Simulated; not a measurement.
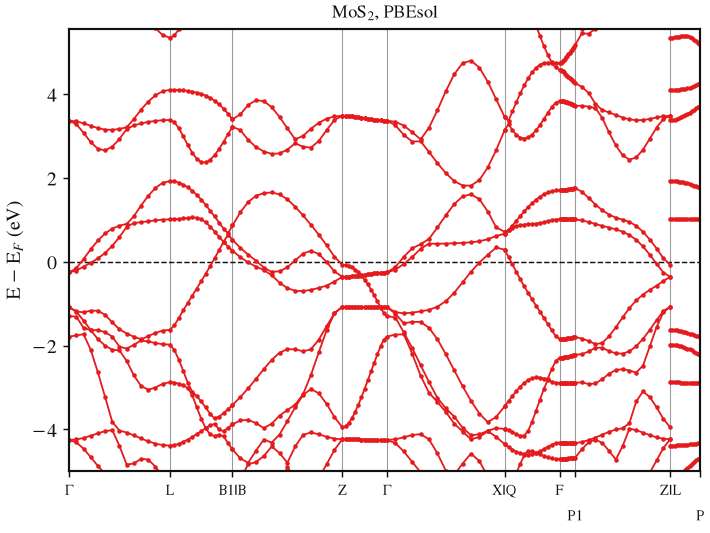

Describe the figure.

Band structure of MoS2, space group R-3m (No. 166), 3 atoms in the primitive cell (a = 3.171 Å, c = 18.345 Å (hexagonal axes)). Method: PBEsol, built-in PAW, no spin polarisation, no spin-orbit coupling, 10×10×10 k mesh, 420 eV cutoff, Fermi-Dirac smearing of 0.05 eV. Energies are counted from the Fermi level.

A metal: 3 bands cross the Fermi level along this path. At F the nearest levels lie 1.84 eV below and 1.01 eV above the Fermi level.

The cell's inner coordinates are idealised or old. Spin-orbit coupling is left out, which matters for Mo. The PAW data sets were made with another functional. The usual form of MoS2 is the layered 2H or 3R polytype. In reduced coordinates of the cell that was run, L is (0.5, 0, 0), B1 is (0.5, 0.182, −0.182), B is (0.818, 0.5, 0.182), Z is (0.5, 0.5, 0.5), X is (0.341, 0, −0.341), Q is (0.659, 0.341, 0), F is (0.5, 0.5, 0), P1 is (0.659, 0.659, 0.182) and P is (0.818, 0.341, 0.341).

Cost: a run of the PBEsol band structure behind this (3 atoms in its input) took 8.6 s of wall time on one thread of Intel Xeon at 2.3 GHz, with a peak memory of 0.42 GiB. The host was shared with other jobs. The program was a development build.
